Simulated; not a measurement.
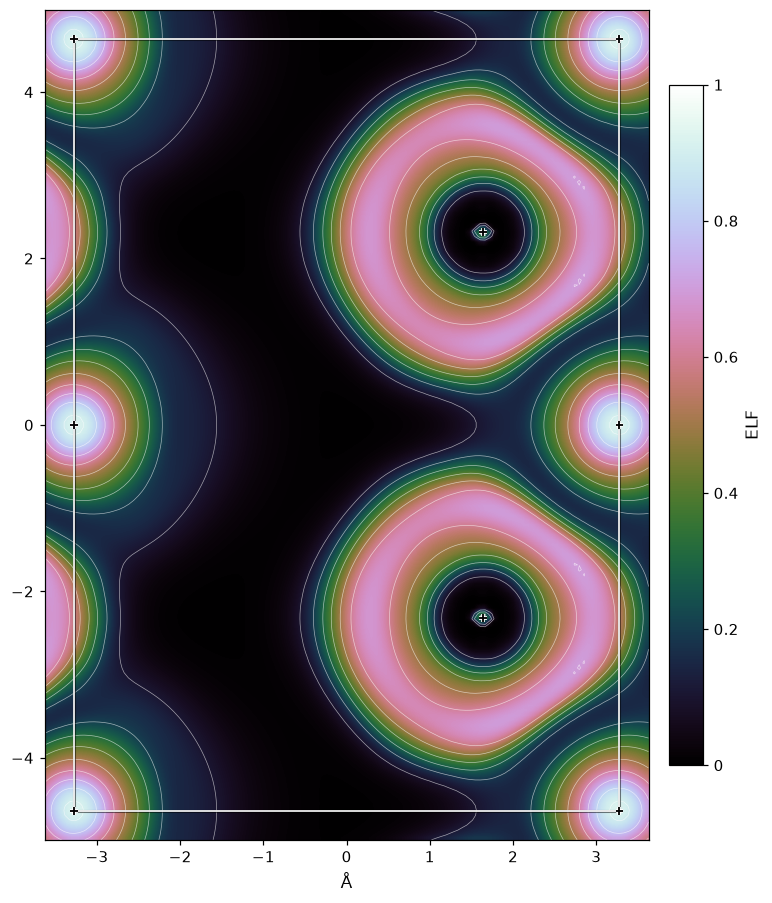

The ELF on a plane through atoms (crosses mark nuclei in the plane).

Method: DFT r2SCAN, scalar-relativistic, plane waves, PAW.

Candidates:
A. SnO₂, a = 4.73 Å, b = 5.74 Å, c = 5.24 Å, α = 90.00°, β = 90.00°, γ = 90.00°. Space group Pbcn; a cell that goes back to a database of computed crystals (as listed there, or changed since), not necessarily the ambient phase.
B. WS, a = 3.12 Å, b = 3.12 Å, c = 6.69 Å, α = 90.00°, β = 90.00°, γ = 120.00°. Space group P6₃/mmc; started from the nickel arsenide prototype, which need not be the ambient phase; computed pressure about 5 GPa in this cell.
C. CdTe, a = 6.56 Å, b = 6.56 Å, c = 6.56 Å, α = 90.00°, β = 90.00°, γ = 90.00°. Space group F-43m.

**Which candidate gave the map?**

Candidate C: CdTe on the (101) plane of the conventional cell, which holds Cd and Te. Cd–Te (2.84 Å): the ELF is about 0.50 at the midpoint.

Run times: 3 timed runs behind this (inputs of 2 to 12 atoms) needed 22 s to 2.9 min of wall time each, on 1 to 2 threads of Intel Xeon Platinum 8259CL (Skylake/Cascade Lake) or Intel Xeon at 2.5 GHz (Skylake/Cascade Lake). The hosts were shared with other jobs. The program was a development build.
